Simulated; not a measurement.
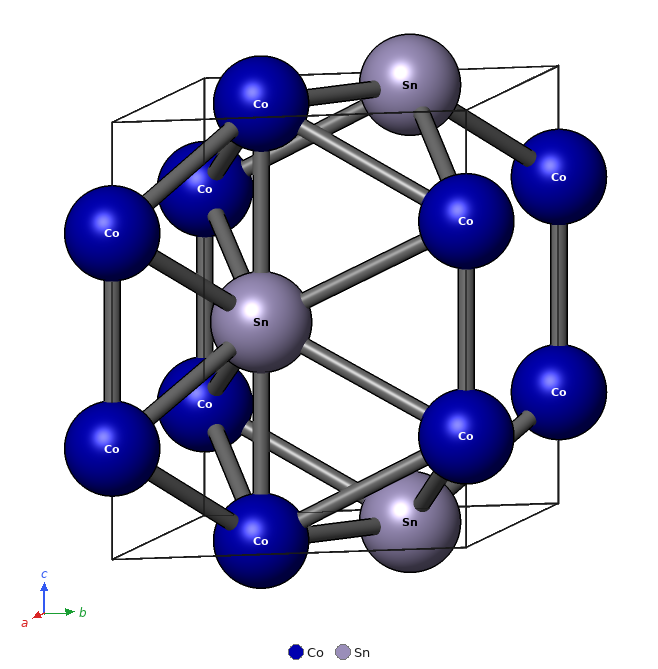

A ball-and-stick rendering, viewed slightly off an axis. The edges of the conventional unit cell are marked. Cell: a = 4.16 Å, b = 4.16 Å, c = 4.99 Å, α = 90.00°, β = 90.00°, γ = 120.00°.

The structure comes from a structure listed in the Materials Project. Earlier steps of the study may have refined or changed the cell and positions. A calculation with the program used it as input.

Question: Caption:

Answer: The formula is Co3Sn2. It belongs to space group P-6m2 (No. 187) and has a primitive hexagonal lattice. With Z = 1, the cell contains 3 Co, 2 Sn. Taking every contact within bonding distance, one finds Co 11 and Sn 8 to 9 (mean 8.5).

Method used: unnamed code, DFT PBEsol, scalar-relativistic, plane waves, PAW. It ran with plane-wave cutoff 420 eV, a 12×12×8 grid in reciprocal space, Gaussian smearing of 0.1 eV, collinear spins.

Question: Which atoms carry magnetic moments in this run, and how do they order?

Answer: The state reached is ferromagnetic. Sizes: Co 0.4 to 1.0 μB; net moment 2.3 μB in the run's cell of 5 atoms.

Question: Classify it as metallic or gapped, with the value.

Answer: No gap: in this calculation bands cross the Fermi level.

Question: Predict the Bader charges.

Answer: Co -0.41 to -0.19 e; Sn +0.39 e.

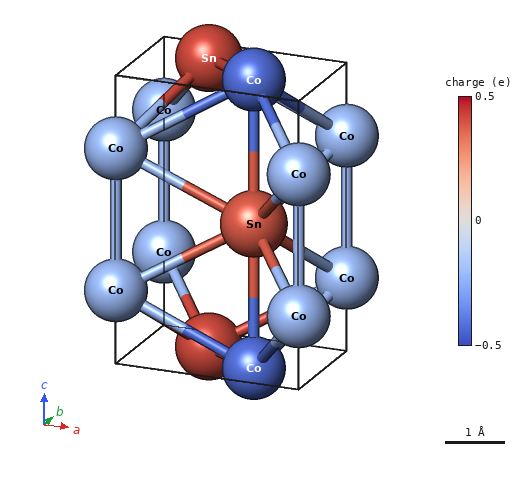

The atoms coloured by those charges. The run's cell of 5 atoms is drawn.

Question: Has the structure come to rest?

Answer: Yes. All forces vanish to within 0.01 eV/Å. The pressure is 0.0 GPa, close to zero.

Time and hardware: a run of the calculation behind this (5 atoms in its input, 3 SCF iterations) took 4.6 min of wall time on one thread of AMD EPYC 7R13 (Zen 3), with a peak memory of 1.1 GiB. Launch command: `dft run input.yaml --threads 1 --pin off --max-ram 2560MiB --backend cpu --events-out ev --progress --plain --runs-dir out`. The host was shared, so the time is rough. The program was a development build.
